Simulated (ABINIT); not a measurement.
# Run report: BN, geometry relaxation (part 1 of 2)

BN (F-43m, 2 atoms in the cell), computed with Kohn-Sham DFT of a periodic cell, PBE, JTH PAW PBE v2.0, no spin polarisation (ABINIT 10.8.3).

The structure derives from a Materials Project entry.

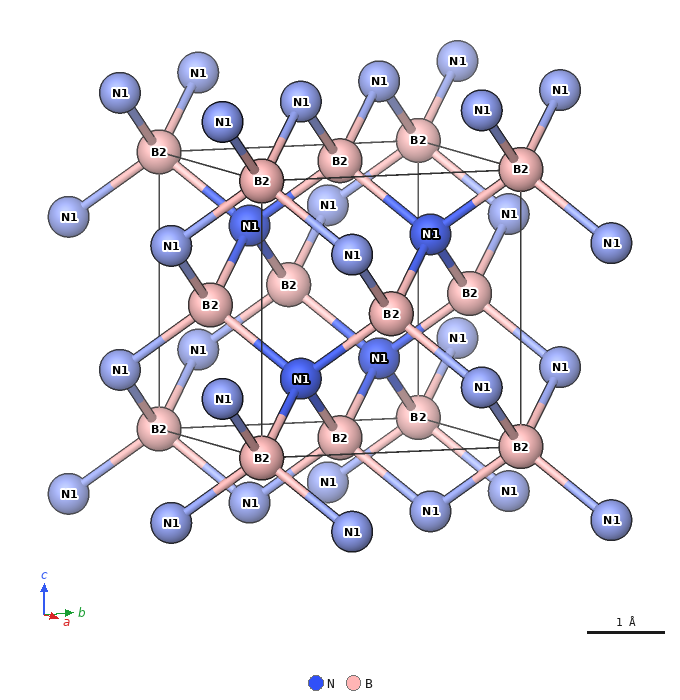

Figure 1. The starting structure (ball-and-stick view of the cell 4 times as large as that of the calculation, set on its symmetry axes, seen slightly off an axis; neighbours outside the cell are drawn fainter; atoms are numbered from 1 in the order of the input). Near neighbours in the crystal (not all of them lie inside the picture): N has 4 B at 1.57 Å; B has 4 N at 1.57 Å.

Summary

```csv
quantity,value
outcome,converged
space group (tolerance 0.01 Å),F-43m (216)
electrons treated,8
free energy,−353.1322 eV
Fermi energy,10.721 eV
gap on the k-point mesh,4.57 eV
pressure,20.00 GPa
final volume,11.34 Å³
largest force (length of the vector) at the end,under 0.001 eV/Å
final cell,"a = 2.522 Å, b = 2.522 Å, c = 2.522 Å, α = 60.00°, β = 60.00°, γ = 60.00°"
hardware,"1 thread of Arm Neoverse V1, 24 GiB of memory available, shared host"
```

The cell is under a pressure of 20.0 GPa at this level, so it is not at its volume of zero pressure.

Input
```
pp_dirpath "./"
pseudos "N.GGA_PBE-JTH.xml, B.GGA_PBE-JTH.xml"

acell 3*1.0
rprim
     0.0000000000     3.4260753537     3.4260753537
     3.4260753537     0.0000000000     3.4260753537
     3.4260753537     3.4260753537     0.0000000000
ntypat 2
znucl 7 5
natom 2
typat 1 2
xcart
     0.9065005000     0.9065005000     0.9065005000
     0.0000000000     0.0000000000     0.0000000000 Angstrom
chkprim 0
chksymtnons 0
tolsym 1.0e-6

ecut 707.496042 eV
pawecutdg 48.0
pawxcdev 0
pawovlp -1

kptopt 1
ngkpt 13 13 13
nshiftk 1
shiftk 0.0 0.0 0.0

ixc 11

nband 8
occopt 3
tsmear 0.05 eV

nstep 100
tolvrs 1.0e-9

iomode 3
prtwf 0
prtden 0
prteig 0
prtebands 0
enunit 2

ionmov 2
ntime 60
tolmxf 5.0e-5
optcell 2
dilatmx 1.08
ecutsm 0.5
strtarget 3*-6.797862e-04 3*0.0
```

Command:
```bash
abinit run.abi > log 2>&1
```

What the program printed
```
.Version 10.8.3 of ABINIT
 Symmetries : space group F-4 3 m (#216); Bravais cF (face-center cubic)
================================================================================
 Values of the parameters that define the memory need of the present run
     intxc =       0    ionmov =       2      iscf =      17    lmnmax =       8
     lnmax =       4     mgfft =      27  mpssoang =       2    mqgrid =    3001
     natom =       2  nloc_mem =       2    nspden =       1   nspinor =       1
    nsppol =       1      nsym =      24    n1xccc =       1    ntypat =       2
    occopt =       3   xclevel =       2
       mpw =         654          nfft =       19683          nkpt =          84
 PAW method is used; the additional fine FFT grid is defined by:
   mgfftf=        36    nfftf =     46656
================================================================================
================================================================================

--------------------------------------------------------------------------------
------------- Echo of variables that govern the present computation ------------
--------------------------------------------------------------------------------
 -outvars: echo values of preprocessed input variables --------
            acell      1.0000000000E+00  1.0000000000E+00  1.0000000000E+00 Bohr
              amu      1.40067400E+01  1.08110000E+01
          chkprim           0
      chksymtnons           0
          dilatmx      1.08000000E+00
             ecut      2.60000000E+01 Hartree
           ecutsm      5.00000000E-01 Hartree
           enunit           2
           ionmov           2
                       outvar_i_n : Printing only first  50 k-points.
              ixc          11
                       outvar_i_n : Printing only first  50 k-points.
         kptrlatt       13    0    0      0   13    0      0    0   13
          kptrlen      6.29876290E+01
            natom           2
            nband           8
            ngfft          27      27      27
          ngfftdg          36      36      36
             nkpt          84
            nstep         100
             nsym          24
            ntime          60
           ntypat           2
                       prtocc : prtvol=0, do not print more k-points.
           occopt           3
          optcell           2
        pawecutdg      4.80000000E+01 Hartree
          pawovlp     -1.0000000000E+00
         pawxcdev           0
           prtden           0
        prtebands           0
           prteig           0
            prtwf           0
            rprim      0.0000000000E+00  3.4260753537E+00  3.4260753537E+00
                       3.4260753537E+00  0.0000000000E+00  3.4260753537E+00
                       3.4260753537E+00  3.4260753537E+00  0.0000000000E+00
          spgroup         216
        strtarget     -6.79786200E-04 -6.79786200E-04 -6.79786200E-04
                       0.00000000E+00  0.00000000E+00  0.00000000E+00
           tolsym      1.00000000E-06
           tolvrs      1.00000000E-09
           tsmear      1.83746611E-03 Hartree
            typat      1  2
           useylm           1
                       outvars : Printing only first  50 k-points.
           xangst      9.0650050000E-01  9.0650050000E-01  9.0650050000E-01
                       6.0774285567E-10  6.0774285567E-10  6.0774285567E-10
            xcart      1.7130376780E+00  1.7130376780E+00  1.7130376780E+00
                       1.1484675522E-09  1.1484675522E-09  1.1484675522E-09
             xred      2.5000000017E-01  2.5000000017E-01  2.5000000017E-01
                       1.6760687283E-10  1.6760687283E-10  1.6760687283E-10
            znucl        7.00000    5.00000

================================================================================

 chkinp: Checking input parameters for consistency.

================================================================================
== DATASET  1 ==================================================================

--- !DatasetInfo
iteration_state: {dtset: 1, }
dimensions: {natom: 2, nkpt: 84, mband: 8, nsppol: 1, nspinor: 1, nspden: 1, mpw: 654, }
cutoff_energies: {ecut:  26.0, pawecutdg:  48.0, }
electrons: {nelect:   8.00000000E+00, charge:   0.00000000E+00, occopt:   3.00000000E+00, tsmear:   1.83746611E-03, }
meta: {optdriver: 0, ionmov: 2, optcell: 2, iscf: 17, paral_kgb: 0, }
...

 Exchange-correlation functional for the present dataset will be:
  GGA: Perdew-Burke-Ernzerhof functional - ixc=11
  J.P.Perdew, K.Burke, M.Ernzerhof, PRL 77, 3865 (1996)

 Real(R)+Recip(G) space primitive vectors, cartesian coordinates (Bohr,Bohr^-1):
 R(1)=  0.0000000  3.4260754  3.4260754  G(1)= -0.1459396  0.1459396  0.1459396
 R(2)=  3.4260754  0.0000000  3.4260754  G(2)=  0.1459396 -0.1459396  0.1459396
 R(3)=  3.4260754  3.4260754  0.0000000  G(3)=  0.1459396  0.1459396 -0.1459396
 Unit cell volume ucvol=  8.0430492E+01 bohr^3
 Angles (23,13,12)=  6.00000000E+01  6.00000000E+01  6.00000000E+01 degrees

 Coarse grid specifications (used for wave-functions):

 getcut: wavevector=  0.0000  0.0000  0.0000  ngfft=  27  27  27
         ecut(hartree)=     30.326   => boxcut(ratio)=   2.16784

 Fine grid specifications (used for densities):

 getcut: wavevector=  0.0000  0.0000  0.0000  ngfft=  36  36  36
         ecut(hartree)=     55.987   => boxcut(ratio)=   2.20588

 getcut : COMMENT -
  Note that boxcut > 2.2 ; recall that boxcut=Gcut(box)/Gcut(sphere) = 2
  is sufficient for exact treatment of convolution.
  Such a large boxcut is a waste : you could raise ecut
  e.g. ecut=   68.106873 Hartrees makes boxcut=2

--- Pseudopotential description ------------------------------------------------
- pspini: atom type   1  psp file is ./N.GGA_PBE-JTH.xml
 Pseudopotential format is: paw10
 basis_size (lnmax)=  4 (lmn_size=  8), orbitals=   0   0   1   1
 Spheres core radius: rc_sph= 1.20497474
 Shapefunction is SIN type: shapef(r)=[sin(pi*r/rshp)/(pi*r/rshp)]**2
 Radius for shape functions =  1.00243812
 Compensation charge density is not taken into account in XC energy/potential

- pspini: atom type   2  psp file is ./B.GGA_PBE-JTH.xml
 Pseudopotential format is: paw10
 basis_size (lnmax)=  4 (lmn_size=  8), orbitals=   0   0   1   1
 Spheres core radius: rc_sph= 1.70616958
 Shapefunction is SIN type: shapef(r)=[sin(pi*r/rshp)/(pi*r/rshp)]**2
 Radius for shape functions =  1.40269776
 Compensation charge density is not taken into account in XC energy/potential

   5.83076110E+01                                ecore*ucvol(ha*bohr**3)
--------------------------------------------------------------------------------

================================================================================

=== [ionmov= 2] Broyden-Fletcher-Goldfarb-Shanno method (forces)
================================================================================

--- Iteration: ( 1/60) Internal Cycle: (1/1)
--------------------------------------------------------------------------------

---SELF-CONSISTENT-FIELD CONVERGENCE--------------------------------------------

--- !BeginCycle
iteration_state: {dtset: 1, itime: 1, icycle: 1, }
solver: {iscf: 17, nstep: 100, nline: 4, wfoptalg: 10, }
tolerances: {tolvrs: 1.00E-09, }
...

     iter   Etot(hartree)      deltaE(h)  residm     nres2
 ETOT  1  -12.979491058318    -1.298E+01 1.673E-01 2.743E+01
 ETOT  2  -12.981335353792    -1.844E-03 9.244E-03 4.465E+00
 ETOT  3  -12.978687550821     2.648E-03 1.589E-03 4.486E-01
 ETOT  4  -12.978601738718     8.581E-05 2.816E-04 9.473E-03
 ETOT  5  -12.978618184744    -1.645E-05 1.055E-04 1.894E-03
 ETOT  6  -12.978620545515    -2.361E-06 1.684E-05 4.367E-05
 ETOT  7  -12.978620547242    -1.728E-09 6.075E-06 1.421E-06
 ETOT  8  -12.978620546804     4.383E-10 1.024E-06 2.267E-07
 ETOT  9  -12.978620546711     9.320E-11 3.636E-07 2.414E-09
 ETOT 10  -12.978620546710     9.432E-13 6.162E-08 3.963E-10

 At SCF step   10       nres2   =  3.96E-10 < tolvrs=  1.00E-09 =>converged.

 Cartesian components of stress tensor (hartree/bohr^3)
  sigma(1 1)=  9.94844732E-06  sigma(3 2)=  0.00000000E+00
  sigma(2 2)=  9.94844732E-06  sigma(3 1)=  0.00000000E+00
  sigma(3 3)=  9.94844732E-06  sigma(2 1)=  0.00000000E+00

--- !ResultsGS
iteration_state: {dtset: 1, itime: 1, icycle: 1, }
comment   : Summary of ground state results
lattice_vectors:
- [  0.0000000,   3.4260754,   3.4260754, ]
- [  3.4260754,   0.0000000,   3.4260754, ]
- [  3.4260754,   3.4260754,   0.0000000, ]
lattice_lengths: [   4.84520,    4.84520,    4.84520, ]
lattice_angles: [ 60.000,  60.000,  60.000, ] # degrees, (23, 13, 12)
lattice_volume:   8.0430492E+01
convergence: {deltae:  9.432E-13, res2:  3.963E-10, residm:  6.162E-08, diffor: null, }
etotal    :  -1.29786205E+01
entropy   :   0.00000000E+00
fermie    :   3.61973721E-01
cartesian_stress_tensor: # hartree/bohr^3
- [  9.94844732E-06,   0.00000000E+00,   0.00000000E+00, ]
- [  0.00000000E+00,   9.94844732E-06,   0.00000000E+00, ]
- [  0.00000000E+00,   0.00000000E+00,   9.94844732E-06, ]
pressure_GPa:  -2.9269E-01
xred      :
- [  2.5000E-01,   2.5000E-01,   2.5000E-01,  N]
- [  1.6761E-10,   1.6761E-10,   1.6761E-10,  B]
cartesian_forces: # hartree/bohr
- [  9.82408786E-30,   9.82408786E-30,  -2.94722636E-29, ]
- [ -9.82408786E-30,  -9.82408786E-30,   2.94722636E-29, ]
force_length_stats: {min:   3.25828133E-29, max:   3.25828133E-29, mean:   3.25828133E-29, }
...

 Integrated electronic density in atomic spheres:
 ------------------------------------------------
 Atom  Sphere_radius  Integrated_density
    1        1.20497          2.66886075
    2        1.70617          2.05966837

---OUTPUT-----------------------------------------------------------------------

 Cartesian coordinates (xcart) [bohr]
  1.71303767799847E+00  1.71303767799847E+00  1.71303767799847E+00
  1.14846755219383E-09  1.14846755219383E-09  1.14846755219383E-09
 Reduced coordinates (xred)
  2.50000000167607E-01  2.50000000167607E-01  2.50000000167607E-01
  1.67606872825132E-10  1.67606872825132E-10  1.67606872825132E-10
 Cartesian forces (fcart) [Ha/bohr]; max,rms= 2.94723E-29 1.88117E-29 (free atoms)
  9.82408785991257E-30  9.82408785991257E-30 -2.94722635797377E-29
 -9.82408785991257E-30 -9.82408785991257E-30  2.94722635797377E-29
 Gradient of E wrt nuclear positions in reduced coordinates (gred)
  6.73161305788597E-29  6.73161305788597E-29 -6.73161305788597E-29
 -6.73161305788597E-29 -6.73161305788597E-29  6.73161305788597E-29
 Scale of Primitive Cell (acell) [bohr]
  1.00000000000000E+00  1.00000000000000E+00  1.00000000000000E+00
 Real space primitive translations (rprimd) [bohr]
  0.00000000000000E+00  3.42607535370000E+00  3.42607535370000E+00
  3.42607535370000E+00  0.00000000000000E+00  3.42607535370000E+00
  3.42607535370000E+00  3.42607535370000E+00  0.00000000000000E+00
 Unitary Cell Volume (ucvol) [Bohr^3]=  8.04304924421931E+01
 Angles (23,13,12)= [degrees]
  6.00000000000000E+01  6.00000000000000E+01  6.00000000000000E+01
 Lengths [Bohr]
  4.84520223091474E+00  4.84520223091474E+00  4.84520223091474E+00
 Stress tensor in cartesian coordinates (strten) [Ha/bohr^3]
  9.94844731612432E-06  0.00000000000000E+00  0.00000000000000E+00
  0.00000000000000E+00  9.94844731612432E-06  0.00000000000000E+00
  0.00000000000000E+00  0.00000000000000E+00  9.94844731612432E-06
 Total energy (etotal) [Ha]= -1.29786205467097E+01

--- Iteration: ( 2/60) Internal Cycle: (1/1)
--------------------------------------------------------------------------------

---SELF-CONSISTENT-FIELD CONVERGENCE--------------------------------------------

--- !BeginCycle
iteration_state: {dtset: 1, itime: 2, icycle: 1, }
solver: {iscf: 17, nstep: 100, nline: 4, wfoptalg: 10, }
tolerances: {tolvrs: 1.00E-09, }
...

     iter   Etot(hartree)      deltaE(h)  residm     nres2
 ETOT  1  -12.979049881767    -1.298E+01 8.849E-04 5.556E+00
 ETOT  2  -12.977375541149     1.674E-03 5.124E-05 1.084E+00
 ETOT  3  -12.976577420595     7.981E-04 9.918E-05 2.385E-02
 ETOT  4  -12.976609158510    -3.174E-05 1.818E-06 2.197E-03
 ETOT  5  -12.976612055427    -2.897E-06 2.147E-07 4.163E-04
 ETOT  6  -12.976612458342    -4.029E-07 3.804E-08 2.362E-06
 ETOT  7  -12.976612467941    -9.599E-09 2.279E-09 4.356E-07
 ETOT  8  -12.976612467664     2.774E-10 3.677E-10 6.865E-08
 ETOT  9  -12.976612467640     2.396E-11 8.066E-11 1.964E-10

 At SCF step    9       nres2   =  1.96E-10 < tolvrs=  1.00E-09 =>converged.

 Cartesian components of stress tensor (hartree/bohr^3)
  sigma(1 1)= -8.78088527E-04  sigma(3 2)=  0.00000000E+00
  sigma(2 2)= -8.78088527E-04  sigma(3 1)=  0.00000000E+00
  sigma(3 3)= -8.78088527E-04  sigma(2 1)=  0.00000000E+00

--- !ResultsGS
iteration_state: {dtset: 1, itime: 2, icycle: 1, }
comment   : Summary of ground state results
lattice_vectors:
- [  0.0000000,   3.3551829,   3.3551829, ]
- [  3.3551829,   0.0000000,   3.3551829, ]
- [  3.3551829,   3.3551829,   0.0000000, ]
lattice_lengths: [   4.74495,    4.74495,    4.74495, ]
lattice_angles: [ 60.000,  60.000,  60.000, ] # degrees, (23, 13, 12)
lattice_volume:   7.5540279E+01
convergence: {deltae:  2.396E-11, res2:  1.964E-10, residm:  8.066E-11, diffor: null, }
etotal    :  -1.29766125E+01
entropy   :   0.00000000E+00
fermie    :   4.02461262E-01
cartesian_stress_tensor: # hartree/bohr^3
- [ -8.78088527E-04,   0.00000000E+00,   0.00000000E+00, ]
- [  0.00000000E+00,  -8.78088527E-04,   0.00000000E+00, ]
- [  0.00000000E+00,   0.00000000E+00,  -8.78088527E-04, ]
pressure_GPa:   2.5834E+01
xred      :
- [  2.5000E-01,   2.5000E-01,   2.5000E-01,  N]
- [  1.6761E-10,   1.6761E-10,   1.6761E-10,  B]
cartesian_forces: # hartree/bohr
- [  2.50791586E-30,   2.50791586E-30,  -7.52374758E-30, ]
- [ -2.50791586E-30,  -2.50791586E-30,   7.52374758E-30, ]
force_length_stats: {min:   8.31781591E-30, max:   8.31781591E-30, mean:   8.31781591E-30, }
...

 Integrated electronic density in atomic spheres:
 ------------------------------------------------
 Atom  Sphere_radius  Integrated_density
    1        1.20497          2.72962897
    2        1.70617          2.18694517

---OUTPUT-----------------------------------------------------------------------
```
